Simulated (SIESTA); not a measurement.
System: TiAl₃, space group Pmm2 (No. 25).

Structure:
```
Ti Al
1.0
     2.83968    0.00000    0.00000
     0.00000    4.68126    0.00000
     0.00000    0.00000    4.90074
Ti Al
1 3
Direct
  0.00000 0.50000 0.16592
  0.00000 0.00000 0.83590
  0.50000 0.00000 0.33091
  0.50000 0.50000 0.66727
```

Method: DFT in numerical atomic orbitals with pseudopotentials, no spin polarisation; energies at scaled volumes of the given cell, shape and fractions fixed, counted from the fit's minimum, third-order Birch-Murnaghan fit (SIESTA 5.4.2). Level: LDA.

k mesh 9×6×6; occupations Fermi–Dirac; smearing width 0.05 eV; potentials PseudoDojo 0.4 standard, converted to PSML, two zetas on semicore shells; program settings basis DZP, mesh cutoff 800 Ry.

Describe the result: the energy and pressure against volume. The volume takes the values 15.31, 15.64, 15.96, 16.29, 16.61, 16.94, 17.26 Å³/atom.

A third-order Birch–Murnaghan fit gives V0 = 15.51 Å³/atom, B0 = 113 GPa and B′ = 4.4. The energy is 0.95 meV/atom at volume 15.31 Å³/atom and 57.58 meV/atom at 17.26 Å³/atom; the lowest computed point is at volume 15.64 Å³/atom (0.34 meV/atom). The pressure falls from 1.54 GPa at volume 15.31 Å³/atom to −9.54 GPa at 17.26 Å³/atom, and changes sign near 15.52 Å³/atom.

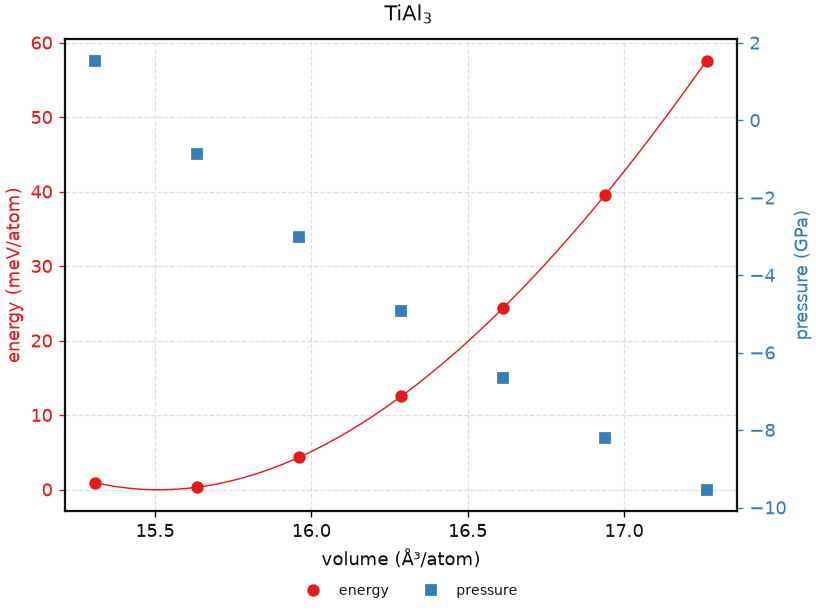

Limits of the calculation: mulliken charges of long orbitals; the atomic fractions, and in a volume scan the shape, are frozen while scaling, which makes layered, chain and framework solids too stiff.

Run time: the LDA equation of state behind this (4 atoms in its input) took 38 min on one thread of Arm Neoverse V1. The host was shared with other jobs, which can slow a run.
